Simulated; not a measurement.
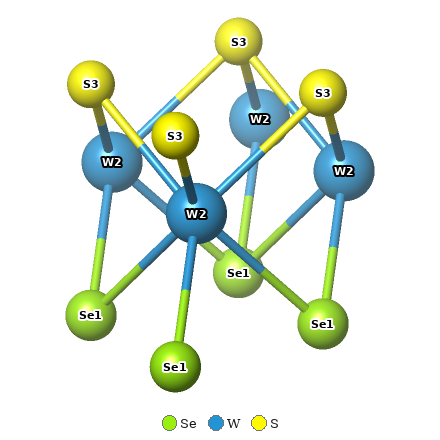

The system is a two-dimensional sheet of WSeS (3 atoms in the cell); the picture shows the reference structure. 
- The lattice constant and the thickness of a sheet are varied, nothing relaxed.
- The first coordinate is: lattice constant a of the sheet (both vectors scaled alike); the second: thickness: height of S3 above Se1, all heights scaled alike.
- The grid has 7 × 7 points.
- Points are written as (first, second).
- All energies are given in meV/atom relative to the lowest grid point.
- All numbers below come from DFT PBE+D3(BJ), scalar-relativistic, plane waves, PAW. Settings: cutoff 420 eV, k-mesh 12×12×1, gaussian smearing 0.02 eV, no spin polarisation.

Its coordinates:

```yaml
crystal:
  lattice:
    - [3.22200, 0.00000, 0.00000]
    - [-1.61100, 2.79033, 0.00000]
    - [0.00000, 0.00000, 32.51892]
  atoms:
    - { symbol: Se, position: [0.66667, 0.33333, 0.44988] }
    - { symbol: W, position: [0.33333, 0.66667, 0.50271] }
    - { symbol: S, position: [0.66667, 0.33333, 0.55013] }
```

Range: lattice constant a of the sheet (both vectors scaled alike) from 2.964 to 3.479 Å; thickness: height of S3 above Se1, all heights scaled alike from 2.921 to 3.599 Å.

> What landscape does the calculation give?

The lowest grid point is at (3.222 Å, 3.260 Å). No other kind of well shows on this grid. The highest grid point, (2.964 Å, 2.921 Å), lies 856 meV/atom above the lowest. Round the minimum the valley is somewhat tilted: raising the first coordinate shifts the best value of the second coordinate downwards (coupling k₁₂/√(k₁₁k₂₂) about 0.5).

```
second ↓, first →  2.964  3.050  3.136  3.222  3.308  3.393  3.479
            3.599    263    159    126    152    223    331    468
            3.486    237    111     60     71    131    228    359
            3.373    251     99     26     19     63    149    270
            3.260    313    129     30      0     27     98    207
            3.147    428    208     77     21     25     79    173
            3.034    607    342    175     87     65     97    174
            2.921    856    541    330    206    153    160    214
```

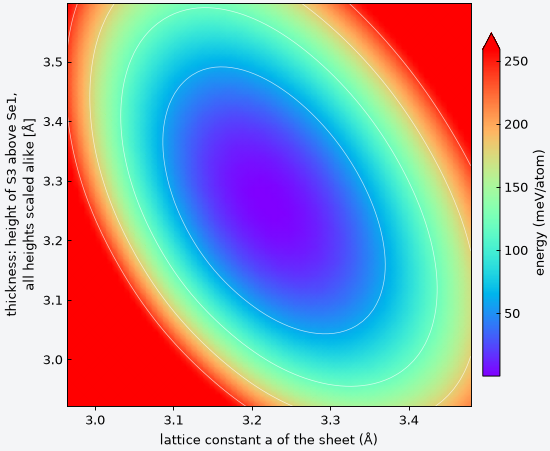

The picture shows a smooth colour map with a few white contour lines, one colour for all values above the top of the scale. Between grid points the surface is interpolated.

Each point was launched as `dft run input.yaml --threads 1 --pin off --max-ram 3072MiB --backend cpu --events-out ev --progress --plain --runs-dir out`. Time for the 49 points that were run: 12 min on 1 thread of Intel(R) Xeon(R) Platinum 8259CL CPU @ 2.50GHz (Skylake/Cascade Lake) (shared host).
